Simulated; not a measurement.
# BaO: biaxial against axial strain, part 2 of 2

This session takes BaO and sets out to map the energy over biaxial and axial strain.

DFT PBEsol, scalar-relativistic, plane waves, PAW.

### Step 14. At p = -0.030, q = 0.015

Contents of input.yaml:

```yaml
crystal:
  lattice:
    - [4.61644049, 0.0, 0.0]
    - [0.0, 4.61644049, 0.0]
    - [0.0, 0.0, 4.010627355]
  atoms:
    - { symbol: Ba, position: [0.0, 0.5, 0.27246] }
    - { symbol: Ba, position: [0.5, 0.0, 0.72754] }
    - { symbol: O, position: [0.5, 0.5, 0.0] }
    - { symbol: O, position: [0.0, 0.0, 0.0] }
basis:
  ecutwfc: 420
kpoints:
  mp_grid: { grid: [6, 6, 6] }
hamiltonian:
  xc: pbesol
scf:
  occupations: { method: gaussian, width: 0.05 }
output:
  forces: true
  stress: true
  eigenvalues: true
```

Launch:

```console
> dft run input.yaml --threads 1 --pin off --max-ram 1228MiB --backend cpu --events-out ev --progress --plain --runs-dir out
```

Log, shortened:

```text
[...]
SCF converged after 6 iterations
Free energy (F): -12851.775970 eV
[...]
E sigma→0 (E₀):  -12851.775970 eV
Fermi energy:    9.629970 eV
[...]
--- Forces (eV/Å), atoms counted from 1 ---
  atom   1  Ba     0.00000000     0.00000000    -0.13823786
  atom   2  Ba     0.00000000     0.00000000     0.13823786
  atom   3  O      0.00000000     0.00000000    -0.00000000
  atom   4  O      0.00000000     0.00000000     0.00000000
[...]
--- Stress (GPa, compression-positive) ---
       -0.913967       0.000000       0.000000
        0.000000      -0.913967       0.000000
        0.000000       0.000000      -2.907633
  P = ⅓ Tr σ = -1.5785 GPa (-15.785 kbar)
--- Band table (eV; the first three rows and the last of 40) ---
  k-point 0: bands = ["-17.4218", "-16.9656", "-7.0600", "-6.9151", "-3.1805", "-3.1805", "-2.0923", "-1.9375", "-1.9375", "-1.8998", "6.5091", "7.2814", "7.5203", "7.5203", "8.0788", "8.0788", "11.0923", "12.2755", "12.4409", "12.4726"]
[...]
```

Wall time 5.4 s (1 thread of an Arm CPU, shared host); peak memory 0.34 GiB.

### Step 15. p = -0.015, q = -0.030

input.yaml: that of step 14 with these lines changed.

```diff
@@ -2,5 +2,5 @@
   lattice:
-    - [4.61644049, 0.0, 0.0]
-    - [0.0, 4.61644049, 0.0]
-    - [0.0, 0.0, 4.010627355]
+    - [4.687828745, 0.0, 0.0]
+    - [0.0, 4.687828745, 0.0]
+    - [0.0, 0.0, 3.83281629]
   atoms:
```

Launch:

```console
> dft run input.yaml --threads 1 --pin off --max-ram 1228MiB --backend cpu --events-out ev --progress --plain --runs-dir out
```

Log, shortened:

```text
Warning: RAYON_NUM_THREADS=1 ignored (pool sized by the plan → 1); use --threads N
[...]
[... 4 set-up lines as earlier in the session ...]
[...]
Crystal: 4 atoms, lattice volume = 84.229 Å³
Basis set: ecut = 420 eV, 1629 PW (Γ), exchange–correlation on 64×64×54 points (8 copies of the dense FFT grid, shifted against one another)
Bands: 20, of which v1, the nominal top of the filled ones, is band 16 counted from 1 (15 counted from 0)
[... 2 set-up lines as earlier in the session ...]
k-points: 40 of 216
[...]
SCF iter   1: F=—  HF=-12851.824109 eV  |F-HF|=—  |Δ(HF+E_count)|=         —  Δρ=1.37e-2  dr2=1.56e-1  ethr=1.77e-3  ⟨swp⟩=6.8  Hψ=4683  notcnv=0
[...]
SCF iter   6: F=-12851.795126 eV  HF=-12851.795126 eV  |F-HF|=5.22e-9  |Δ(HF+E_count)|=   9.65e-8  Δρ=4.64e-6  dr2=2.16e-8  ethr=3.13e-10  ⟨swp⟩=6.4  Hψ=3915  notcnv=0
[...]
SCF converged after 6 iterations
Free energy (F): -12851.795126 eV
[...]
E sigma→0 (E₀):  -12851.795126 eV
Fermi energy:    9.846656 eV
[...]
--- Forces (eV/Å), atoms counted from 1 ---
  atom   1  Ba     0.00000000     0.00000000     0.09452809
  atom   2  Ba     0.00000000     0.00000000    -0.09452809
  atom   3  O      0.00000000     0.00000000    -0.00000000
  atom   4  O      0.00000000     0.00000000    -0.00000000
[...]
--- Stress (GPa, compression-positive) ---
       -2.203731       0.000000       0.000000
        0.000000      -2.203731       0.000000
        0.000000       0.000000      -0.695860
  P = ⅓ Tr σ = -1.7011 GPa (-17.011 kbar)
--- Band table (eV; the first three rows and the last of 40) ---
  k-point 0: bands = ["-17.2892", "-16.8382", "-6.8291", "-6.7627", "-3.0752", "-3.0752", "-1.8862", "-1.7933", "-1.7933", "-1.6793", "6.8056", "7.6179", "7.8447", "7.8447", "8.2397", "8.2397", "11.3625", "12.1647", "12.4946", "12.9385"]
[...]
```

It took 5.6 s on 1 thread of an Arm CPU, shared host; peak memory 0.34 GiB.

### Step 16. Point p = -0.015, q = 0.000

input.yaml: that of step 15 with these lines changed.

```diff
@@ -4,3 +4,3 @@
     - [0.0, 4.687828745, 0.0]
-    - [0.0, 0.0, 3.83281629]
+    - [0.0, 0.0, 3.951357]
   atoms:
```

Launch:

```console
> dft run input.yaml --threads 1 --pin off --max-ram 1228MiB --backend cpu --events-out ev --progress --plain --runs-dir out
```

Log, shortened:

```text
[...]
SCF converged after 6 iterations
Free energy (F): -12851.765930 eV
[...]
E sigma→0 (E₀):  -12851.765930 eV
Fermi energy:    9.423220 eV
[...]
--- Forces (eV/Å), atoms counted from 1 ---
  atom   1  Ba     0.00000000     0.00000000    -0.18769947
  atom   2  Ba     0.00000000     0.00000000     0.18769947
  atom   3  O      0.00000000     0.00000000    -0.00000000
  atom   4  O      0.00000000     0.00000000    -0.00000000
[...]
--- Stress (GPa, compression-positive) ---
       -3.104272       0.000000       0.000000
        0.000000      -3.104272       0.000000
        0.000000       0.000000      -2.861852
  P = ⅓ Tr σ = -3.0235 GPa (-30.235 kbar)
--- Band table (eV; the first three rows and the last of 40) ---
  k-point 0: bands = ["-17.6567", "-17.2441", "-7.1598", "-7.0406", "-3.3913", "-3.3913", "-2.3432", "-2.2046", "-2.2046", "-2.1564", "6.4613", "7.2316", "7.4224", "7.4224", "7.9094", "7.9094", "10.8521", "11.9427", "12.1465", "12.3978"]
[...]
```

Run time: 5.1 s. Hardware: 1 thread of an Arm CPU, shared host; peak memory 0.35 GiB.

### Step 17. p = -0.015, q = 0.030

input.yaml: that of step 16 with these lines changed.

```diff
@@ -4,3 +4,3 @@
     - [0.0, 4.687828745, 0.0]
-    - [0.0, 0.0, 3.951357]
+    - [0.0, 0.0, 4.06989771]
   atoms:
```

Launch:

```console
> dft run input.yaml --threads 1 --pin off --max-ram 1228MiB --backend cpu --events-out ev --progress --plain --runs-dir out
```

Log, shortened:

```text
Warning: RAYON_NUM_THREADS=1 ignored (pool sized by the plan → 1); use --threads N
[...]
[... 4 set-up lines as earlier in the session ...]
[...]
Crystal: 4 atoms, lattice volume = 89.439 Å³
Basis set: ecut = 420 eV, 1741 PW (Γ), exchange–correlation on 64×64×60 points (8 copies of the dense FFT grid, shifted against one another)
Bands: 20, of which v1, the nominal top of the filled ones, is band 16 counted from 1 (15 counted from 0)
[... 2 set-up lines as earlier in the session ...]
k-points: 40 of 216
[...]
SCF iter   1: F=—  HF=-12851.731309 eV  |F-HF|=—  |Δ(HF+E_count)|=         —  Δρ=1.31e-2  dr2=1.53e-1  ethr=1.77e-3  ⟨swp⟩=6.7  Hψ=4654  notcnv=0
[...]
SCF iter   6: F=-12851.703383 eV  HF=-12851.703383 eV  |F-HF|=2.18e-9  |Δ(HF+E_count)|=   2.84e-8  Δρ=6.11e-6  dr2=3.76e-8  ethr=3.13e-10  ⟨swp⟩=6.6  Hψ=3983  notcnv=0
[...]
SCF converged after 6 iterations
Free energy (F): -12851.703383 eV
[...]
E sigma→0 (E₀):  -12851.703383 eV
Fermi energy:    9.027202 eV
[...]
--- Forces (eV/Å), atoms counted from 1 ---
  atom   1  Ba     0.00000000     0.00000000    -0.47876445
  atom   2  Ba     0.00000000     0.00000000     0.47876445
  atom   3  O      0.00000000     0.00000000     0.00000000
  atom   4  O      0.00000000     0.00000000     0.00000000
[...]
--- Stress (GPa, compression-positive) ---
       -3.899373       0.000000       0.000000
        0.000000      -3.899373       0.000000
        0.000000       0.000000      -4.780281
  P = ⅓ Tr σ = -4.1930 GPa (-41.930 kbar)
--- Band table (eV; the first three rows and the last of 40) ---
  k-point 0: bands = ["-18.0139", "-17.6370", "-7.4644", "-7.2965", "-3.6982", "-3.6982", "-2.7666", "-2.6021", "-2.6021", "-2.5997", "6.1505", "6.8799", "7.0352", "7.0352", "7.6075", "7.6075", "10.3672", "11.7296", "11.8168", "11.8916"]
[...]
```

Wall time 5.2 s (1 thread of an Arm CPU, shared host); peak memory 0.35 GiB.

### Step 18. At p = 0.000, q = -0.015

input.yaml: that of step 17 with these lines changed.

```diff
@@ -2,5 +2,5 @@
   lattice:
-    - [4.687828745, 0.0, 0.0]
-    - [0.0, 4.687828745, 0.0]
-    - [0.0, 0.0, 4.06989771]
+    - [4.759217, 0.0, 0.0]
+    - [0.0, 4.759217, 0.0]
+    - [0.0, 0.0, 3.892086645]
   atoms:
```

Launch:

```console
> dft run input.yaml --threads 1 --pin off --max-ram 1228MiB --backend cpu --events-out ev --progress --plain --runs-dir out
```

Log, shortened:

```text
[...]
SCF converged after 6 iterations
Free energy (F): -12851.719955 eV
[...]
E sigma→0 (E₀):  -12851.719955 eV
Fermi energy:    9.229568 eV
[...]
--- Forces (eV/Å), atoms counted from 1 ---
  atom   1  Ba     0.00000000     0.00000000    -0.22555799
  atom   2  Ba     0.00000000     0.00000000     0.22555799
  atom   3  O      0.00000000     0.00000000     0.00000000
  atom   4  O      0.00000000     0.00000000    -0.00000000
[...]
--- Stress (GPa, compression-positive) ---
       -5.198603       0.000000       0.000000
        0.000000      -5.198603       0.000000
        0.000000       0.000000      -2.613002
  P = ⅓ Tr σ = -4.3367 GPa (-43.367 kbar)
--- Band table (eV; the first three rows and the last of 40) ---
  k-point 0: bands = ["-17.8889", "-17.5165", "-7.2524", "-7.1544", "-3.5952", "-3.5952", "-2.5791", "-2.4648", "-2.4648", "-2.4005", "6.4305", "7.1940", "7.3281", "7.3281", "7.7522", "7.7522", "10.6216", "11.6278", "11.8551", "12.3288"]
[...]
```

Wall time 4.7 s (1 thread of an Arm CPU, shared host); peak memory 0.35 GiB.

### Step 19. p = 0.000, q = 0.015

input.yaml: that of step 18 with these lines changed.

```diff
@@ -4,3 +4,3 @@
     - [0.0, 4.759217, 0.0]
-    - [0.0, 0.0, 3.892086645]
+    - [0.0, 0.0, 4.010627355]
   atoms:
```

Launch:

```console
> dft run input.yaml --threads 1 --pin off --max-ram 1228MiB --backend cpu --events-out ev --progress --plain --runs-dir out
```

Log, shortened:

```text
[...]
SCF converged after 6 iterations
Free energy (F): -12851.659728 eV
[...]
E sigma→0 (E₀):  -12851.659728 eV
Fermi energy:    8.833635 eV
[...]
--- Forces (eV/Å), atoms counted from 1 ---
  atom   1  Ba    -0.00000000     0.00000000    -0.49455242
  atom   2  Ba     0.00000000     0.00000000     0.49455242
  atom   3  O     -0.00000000     0.00000000    -0.00000000
  atom   4  O      0.00000000     0.00000000     0.00000000
[...]
--- Stress (GPa, compression-positive) ---
       -5.772361       0.000000       0.000000
        0.000000      -5.772361       0.000000
        0.000000       0.000000      -4.539351
  P = ⅓ Tr σ = -5.3614 GPa (-53.614 kbar)
--- Band table (eV; the first three rows and the last of 40) ---
  k-point 0: bands = ["-18.2436", "-17.9028", "-7.5589", "-7.4170", "-3.9032", "-3.9032", "-3.0087", "-2.8576", "-2.8576", "-2.8475", "6.1052", "6.8320", "6.9397", "6.9397", "7.4455", "7.4455", "10.1434", "11.4152", "11.5332", "11.8186"]
[...]
```

Wall time 4.9 s (1 thread of an Arm CPU, shared host); peak memory 0.35 GiB.

### Step 20. p = 0.015, q = -0.030

input.yaml: that of step 19 with these lines changed.

```diff
@@ -2,5 +2,5 @@
   lattice:
-    - [4.759217, 0.0, 0.0]
-    - [0.0, 4.759217, 0.0]
-    - [0.0, 0.0, 4.010627355]
+    - [4.830605255, 0.0, 0.0]
+    - [0.0, 4.830605255, 0.0]
+    - [0.0, 0.0, 3.83281629]
   atoms:
```

Launch:

```console
> dft run input.yaml --threads 1 --pin off --max-ram 1228MiB --backend cpu --events-out ev --progress --plain --runs-dir out
```

Log, shortened:

```text
Warning: RAYON_NUM_THREADS=1 ignored (pool sized by the plan → 1); use --threads N
[...]
[... 4 set-up lines as earlier in the session ...]
[...]
Crystal: 4 atoms, lattice volume = 89.438 Å³
Basis set: ecut = 420 eV, 1737 PW (Γ), exchange–correlation on 72×72×54 points (8 copies of the dense FFT grid, shifted against one another)
Bands: 20, of which v1, the nominal top of the filled ones, is band 16 counted from 1 (15 counted from 0)
[... 2 set-up lines as earlier in the session ...]
k-points: 40 of 216
[...]
SCF iter   1: F=—  HF=-12851.669170 eV  |F-HF|=—  |Δ(HF+E_count)|=         —  Δρ=1.36e-2  dr2=1.70e-1  ethr=1.77e-3  ⟨swp⟩=6.5  Hψ=4559  notcnv=0
[...]
SCF iter   6: F=-12851.638039 eV  HF=-12851.638039 eV  |F-HF|=3.03e-9  |Δ(HF+E_count)|=   1.32e-7  Δρ=4.94e-6  dr2=2.59e-8  ethr=3.13e-10  ⟨swp⟩=6.5  Hψ=3942  notcnv=0
[...]
SCF converged after 6 iterations
Free energy (F): -12851.638039 eV
[...]
E sigma→0 (E₀):  -12851.638039 eV
Fermi energy:    9.048766 eV
[...]
--- Forces (eV/Å), atoms counted from 1 ---
  atom   1  Ba     0.00000000     0.00000000    -0.25250786
  atom   2  Ba     0.00000000     0.00000000     0.25250786
  atom   3  O      0.00000000     0.00000000     0.00000000
  atom   4  O      0.00000000     0.00000000     0.00000000
[...]
--- Stress (GPa, compression-positive) ---
       -7.202188       0.000000       0.000000
        0.000000      -7.202188       0.000000
        0.000000       0.000000      -2.174934
  P = ⅓ Tr σ = -5.5264 GPa (-55.264 kbar)
--- Band table (eV; the first three rows and the last of 40) ---
  k-point 0: bands = ["-18.1189", "-17.7834", "-7.3379", "-7.2574", "-3.7932", "-3.7932", "-2.8006", "-2.7189", "-2.7189", "-2.6320", "6.4139", "7.1686", "7.2373", "7.2373", "7.6047", "7.6047", "10.3994", "11.3292", "11.5667", "12.2634"]
[...]
```

Run time: 5.2 s. Hardware: 1 thread of an Arm CPU, shared host; peak memory 0.36 GiB.

### Step 21. p = 0.015, q = 0.000

input.yaml: that of step 20 with these lines changed.

```diff
@@ -4,3 +4,3 @@
     - [0.0, 4.830605255, 0.0]
-    - [0.0, 0.0, 3.83281629]
+    - [0.0, 0.0, 3.951357]
   atoms:
```

Launch:

```console
> dft run input.yaml --threads 1 --pin off --max-ram 1228MiB --backend cpu --events-out ev --progress --plain --runs-dir out
```

Log, shortened:

```text
[...]
SCF converged after 6 iterations
Free energy (F): -12851.583288 eV
[...]
E sigma→0 (E₀):  -12851.583288 eV
Fermi energy:    8.652138 eV
[...]
--- Forces (eV/Å), atoms counted from 1 ---
  atom   1  Ba     0.00000000     0.00000000    -0.50101521
  atom   2  Ba     0.00000000     0.00000000     0.50101521
  atom   3  O      0.00000000     0.00000000     0.00000000
  atom   4  O      0.00000000     0.00000000     0.00000000
[...]
--- Stress (GPa, compression-positive) ---
       -7.565316       0.000000       0.000000
        0.000000      -7.565316       0.000000
        0.000000       0.000000      -4.135577
  P = ⅓ Tr σ = -6.4221 GPa (-64.221 kbar)
--- Band table (eV; the first three rows and the last of 40) ---
  k-point 0: bands = ["-18.4704", "-18.1628", "-7.6464", "-7.5265", "-4.1018", "-4.1018", "-3.2374", "-3.1066", "-3.1066", "-3.0838", "6.0747", "6.7946", "6.8478", "6.8478", "7.2948", "7.2948", "9.9277", "11.1172", "11.2518", "11.7504"]
[...]
```

Run time: 6.7 s. Hardware: 1 thread of an Arm CPU, shared host; peak memory 0.36 GiB.

### Step 22. At p = 0.015, q = 0.030

input.yaml: that of step 21 with these lines changed.

```diff
@@ -4,3 +4,3 @@
     - [0.0, 4.830605255, 0.0]
-    - [0.0, 0.0, 3.951357]
+    - [0.0, 0.0, 4.06989771]
   atoms:
```

Launch:

```console
> dft run input.yaml --threads 1 --pin off --max-ram 1228MiB --backend cpu --events-out ev --progress --plain --runs-dir out
```

Log, shortened:

```text
[...]
SCF converged after 6 iterations
Free energy (F): -12851.496737 eV
[...]
E sigma→0 (E₀):  -12851.496737 eV
Fermi energy:    8.281712 eV
[...]
--- Forces (eV/Å), atoms counted from 1 ---
  atom   1  Ba     0.00000000     0.00000000    -0.75710674
  atom   2  Ba     0.00000000     0.00000000     0.75710674
  atom   3  O      0.00000000     0.00000000     0.00000000
  atom   4  O      0.00000000     0.00000000    -0.00000000
[...]
--- Stress (GPa, compression-positive) ---
       -7.875549       0.000000       0.000000
        0.000000      -7.875549       0.000000
        0.000000       0.000000      -5.853570
  P = ⅓ Tr σ = -7.2016 GPa (-72.016 kbar)
--- Band table (eV; the first three rows and the last of 40) ---
  k-point 0: bands = ["-18.8124", "-18.5308", "-7.9312", "-7.7748", "-4.4017", "-4.4017", "-3.6417", "-3.5032", "-3.4818", "-3.4818", "5.7683", "6.4530", "6.4898", "6.4898", "7.0109", "7.0109", "9.4799", "10.9134", "10.9548", "11.2689"]
[...]
```

Run time: 5.4 s. Hardware: 1 thread of an Arm CPU, shared host; peak memory 0.36 GiB.

### Step 23. Point p = 0.030, q = -0.015

input.yaml: that of step 22 with these lines changed.

```diff
@@ -2,5 +2,5 @@
   lattice:
-    - [4.830605255, 0.0, 0.0]
-    - [0.0, 4.830605255, 0.0]
-    - [0.0, 0.0, 4.06989771]
+    - [4.90199351, 0.0, 0.0]
+    - [0.0, 4.90199351, 0.0]
+    - [0.0, 0.0, 3.892086645]
   atoms:
```

Launch:

```console
> dft run input.yaml --threads 1 --pin off --max-ram 1228MiB --backend cpu --events-out ev --progress --plain --runs-dir out
```

Log, shortened:

```text
[...]
SCF converged after 6 iterations
Free energy (F): -12851.473712 eV
[...]
E sigma→0 (E₀):  -12851.473712 eV
Fermi energy:    8.482269 eV
[...]
--- Forces (eV/Å), atoms counted from 1 ---
  atom   1  Ba     0.00000000     0.00000000    -0.49892270
  atom   2  Ba     0.00000000     0.00000000     0.49892270
  atom   3  O      0.00000000     0.00000000     0.00000000
  atom   4  O      0.00000000     0.00000000     0.00000000
[...]
--- Stress (GPa, compression-positive) ---
       -9.282471       0.000000       0.000000
        0.000000      -9.282471       0.000000
        0.000000       0.000000      -3.577866
  P = ⅓ Tr σ = -7.3809 GPa (-73.809 kbar)
--- Band table (eV; the first three rows and the last of 40) ---
  k-point 0: bands = ["-18.6948", "-18.4176", "-7.7272", "-7.6256", "-4.2951", "-4.2951", "-3.4534", "-3.3499", "-3.3499", "-3.3087", "6.0584", "6.7590", "6.7590", "6.7687", "7.1546", "7.1546", "9.7189", "10.8342", "10.9735", "11.6851"]
[...]
```

Run time: 5.6 s. Hardware: 1 thread of an Arm CPU, shared host; peak memory 0.36 GiB.

### Step 24. p = 0.030, q = 0.015

input.yaml: that of step 23 with these lines changed.

```diff
@@ -4,3 +4,3 @@
     - [0.0, 4.90199351, 0.0]
-    - [0.0, 0.0, 3.892086645]
+    - [0.0, 0.0, 4.010627355]
   atoms:
```

Launch:

```console
> dft run input.yaml --threads 1 --pin off --max-ram 1228MiB --backend cpu --events-out ev --progress --plain --runs-dir out
```

Log, shortened:

```text
[...]
SCF converged after 6 iterations
Free energy (F): -12851.394200 eV
[...]
E sigma→0 (E₀):  -12851.394200 eV
Fermi energy:    8.111237 eV
[...]
--- Forces (eV/Å), atoms counted from 1 ---
  atom   1  Ba    -0.00000000     0.00000000    -0.73673561
  atom   2  Ba     0.00000000     0.00000000     0.73673561
  atom   3  O     -0.00000000     0.00000000    -0.00000000
  atom   4  O      0.00000000     0.00000000     0.00000000
[...]
--- Stress (GPa, compression-positive) ---
       -9.412917       0.000000       0.000000
        0.000000      -9.412917       0.000000
        0.000000       0.000000      -5.330165
  P = ⅓ Tr σ = -8.0520 GPa (-80.520 kbar)
--- Band table (eV; the first three rows and the last of 40) ---
  k-point 0: bands = ["-19.0335", "-18.7792", "-8.0145", "-7.8801", "-4.5952", "-4.5952", "-3.8636", "-3.7320", "-3.7203", "-3.7203", "5.7390", "6.3996", "6.3996", "6.4163", "6.8672", "6.8672", "9.2778", "10.6311", "10.6833", "11.2016"]
[...]
```

Wall time 5.5 s (1 thread of an Arm CPU, shared host); peak memory 0.36 GiB.

### Step 25. Results of the scan

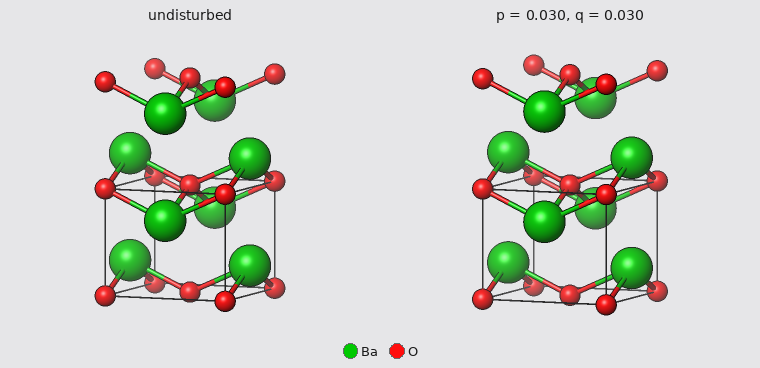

The undisturbed cell and the costliest point of the scan, at one scale, with neighbouring cells.

Energy above the undisturbed cell in meV/atom; points alike by symmetry are filled in, and a dash was not computed:

| p \ q | -0.030 | -0.015 | 0.000 | 0.015 | 0.030 |
| --- | --- | --- | --- | --- | --- |
| -0.030 | -28.1 | -27.8 | -25.3 | -20.5 | -13.8 |
| -0.015 | -25.3 | – | -18.0 | – | -2.4 |
| 0.000 | -10.9 | -6.5 | 0.0 | 8.5 | 19.0 |
| 0.015 | 14.0 | – | 27.6 | – | 49.3 |
| 0.030 | 48.1 | 55.0 | 64.0 | 74.9 | 87.6 |

Pressure in GPa:

```
 p \ q  -0.030  -0.015  0.000  0.015  0.030
-0.030     0.7    -0.1   -0.9   -1.6   -2.3
-0.015    -1.7       –   -3.0      –   -4.2
 0.000    -3.8    -4.3   -4.9   -5.4   -5.8
 0.015    -5.5       –   -6.4      –   -7.2
 0.030    -7.0    -7.4   -7.7   -8.1   -8.4
```

Gap on the mesh in eV:

| p \ q | -0.030 | -0.015 | 0.000 | 0.015 | 0.030 |
| --- | --- | --- | --- | --- | --- |
| -0.030 | 3.20 | 3.11 | 3.02 | 2.93 | 2.83 |
| -0.015 | 3.03 | – | 2.86 | – | 2.68 |
| 0.000 | 2.87 | 2.79 | 2.70 | 2.62 | 2.54 |
| 0.015 | 2.70 | – | 2.55 | – | 2.40 |
| 0.030 | 2.54 | 2.47 | 2.41 | 2.33 | 2.26 |

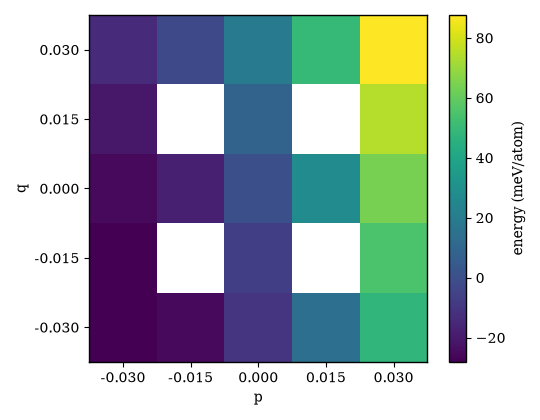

The energy map; blank cells were not computed.

### Step 26. Outcome

What follows sums up all 2 parts.

| quantity | value |
| --- | --- |
| highest point | 87.6 meV/atom at (p, q) = (0.030, 0.030) |
| lowest point away from the origin | -28.1 meV/atom at (-0.030, -0.030) |

What this shows: Of the points run, the lowest is (-0.030, -0.030), 28.1 meV/atom below the undisturbed cell, which was taken as given and not relaxed at this level. At |p| = |q| = 0.030, points where p and q have the same sign cost 29.8 meV/atom on average, those of opposite sign 17.2: stretching in the plane is cheaper with a contraction along z. The gap on the mesh runs from 2.26 to 3.20 eV over the map.
